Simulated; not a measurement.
CoNi₃O₄

```yaml
crystal:
  lattice:
    - [4.12027, 0.00000, 0.00000]
    - [0.00000, 4.12027, 0.00000]
    - [0.00000, 0.00000, 4.12027]
  atoms:
    - { symbol: Ni, position: [0.00000, 0.50000, 0.00000] }
    - { symbol: Ni, position: [0.50000, 0.00000, 0.00000] }
    - { symbol: Co, position: [0.50000, 0.50000, 0.50000] }
    - { symbol: Ni, position: [0.00000, 0.00000, 0.50000] }
    - { symbol: O, position: [0.50000, 0.50000, 0.00000] }
    - { symbol: O, position: [0.00000, 0.00000, 0.00000] }
    - { symbol: O, position: [0.00000, 0.50000, 0.50000] }
    - { symbol: O, position: [0.50000, 0.00000, 0.50000] }
```

Space group Pm-3m; a cell that goes back to a database of computed crystals (as listed there, or changed since), not necessarily the ambient phase; spin-polarised.

Theory: DFT PBEsol, scalar-relativistic, plane waves, PAW.

Core electrons are frozen (PAW), and the valence fields are smoothed inside the atomic spheres.

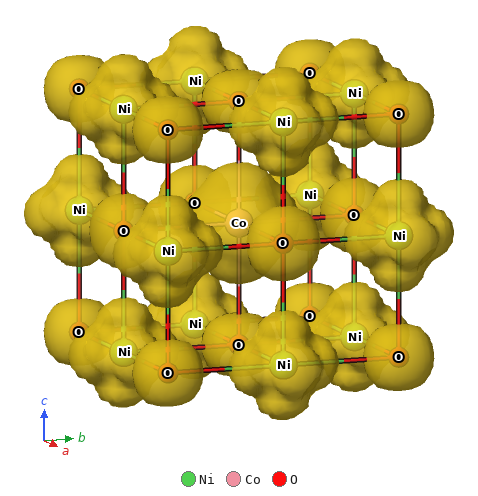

Figure 1. Isosurfaces of the spin density at +0.06 (yellow) and −0.06 e/Å³ (cyan), seen slightly off an axis. Sticks mark near contacts.

Question: Which atoms carry the moments, and with what signs?

Answer: The largest spin moments sit on Ni: +1.0 μB (×3); Co: +2.0 μB in one cell of 8 atoms, with smaller moments on O (up to +0.18 μB): parallel moments (a ferromagnetic arrangement) in this solution. The cell of the calculation (8 atoms) carries 5.8 μB of net spin moment. Only one sign reaches the isovalue.

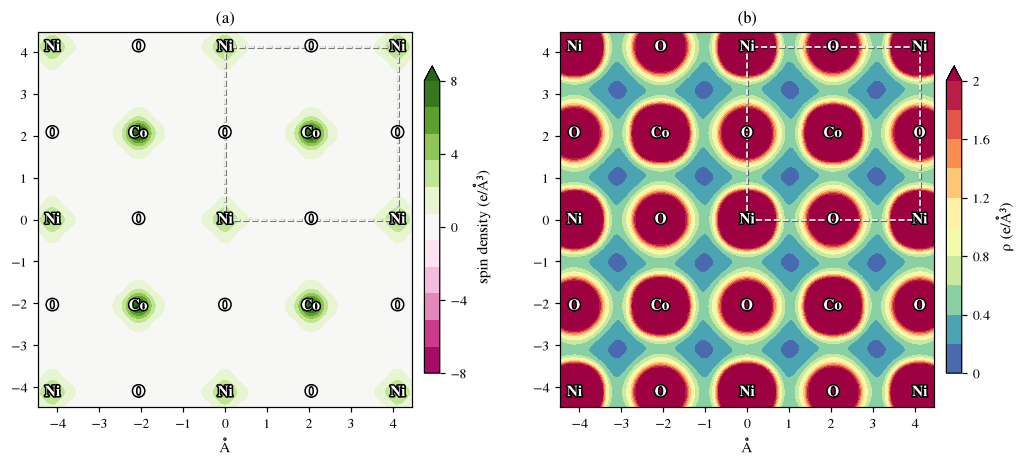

Figure 2. (a) spin density; (b) valence electron density on the (010) plane of the conventional cell.

Question: Interpret the plot.

Answer: The plane passes through Ni, Co and O nuclei.
Ni–O (2.06 Å): the density is about 0.5 e/Å³ at the midpoint.
Co–O (2.06 Å): ρ at the midpoint is about 0.47 e/Å³.
Between the atoms the lowest density in this plane is 0.17 e/Å³.

Question: Does the calculation make it a metal, or give it a gap?

Answer: It has no gap at the Fermi level in this calculation; for some compounds with open d or f shells that is a failure of the functional, or of the magnetic order tried, and not a property.

Cost: the PBEsol cell relaxation behind this (8 atoms in its input) took 2.4 min of wall time on one thread of Intel Xeon Platinum 8488C (Sapphire Rapids), with a peak memory of 0.61 GiB. Launch command: `dft run input.yaml --threads 1 --pin off --max-ram 2560MiB --backend cpu --events-out ev --progress --plain --runs-dir out`. The host was shared, so the time is rough. The program was a development build.
